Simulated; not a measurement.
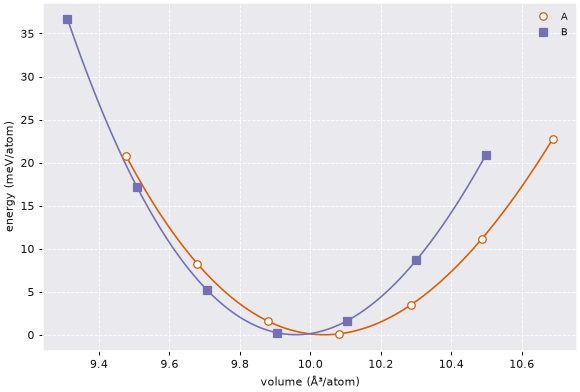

The figure compares two calculations of the energy against volume, each curve from its own zero. The first is for ScB₂, space group P6/mmm (No. 191).

The cell holds 3 atoms.

Method: plane-wave DFT, no spin polarisation; energies at scaled volumes of the given cell, shape and fractions fixed, counted from the fit's minimum, third-order Birch-Murnaghan fit. Level: PBE.

k mesh 10×10×8; occupations Fermi–Dirac; smearing width 0.05 eV; potentials built-in PAW; wave cutoff 420 eV; density cutoff 1680 eV.

In the second, Sc is replaced by Hf on all its sites, which gives HfB₂ in the same structure.

### Which of A and B is the second calculation, and what did the change do?

B. The equilibrium volume falls from 10.04 to 9.96 Å³/atom (−0.8 %) and the bulk modulus rises from 192 to 250 GPa (+30 %).

For both, limits of the calculation: the atomic fractions, and in a volume scan the shape, are frozen while scaling, which makes layered, chain and framework solids too stiff.

V0 and the bulk modulus come from third-order Birch–Murnaghan fits.

Time and hardware: of two timed runs behind this (PBE equation of state; inputs of 3 atoms), the shorter took 8 s of wall time and the longer 18 s, on 1 to 2 threads of Arm Neoverse V1 or Intel Xeon at 2.3 GHz. The hosts were shared, so the times are rough. The program was a development build.
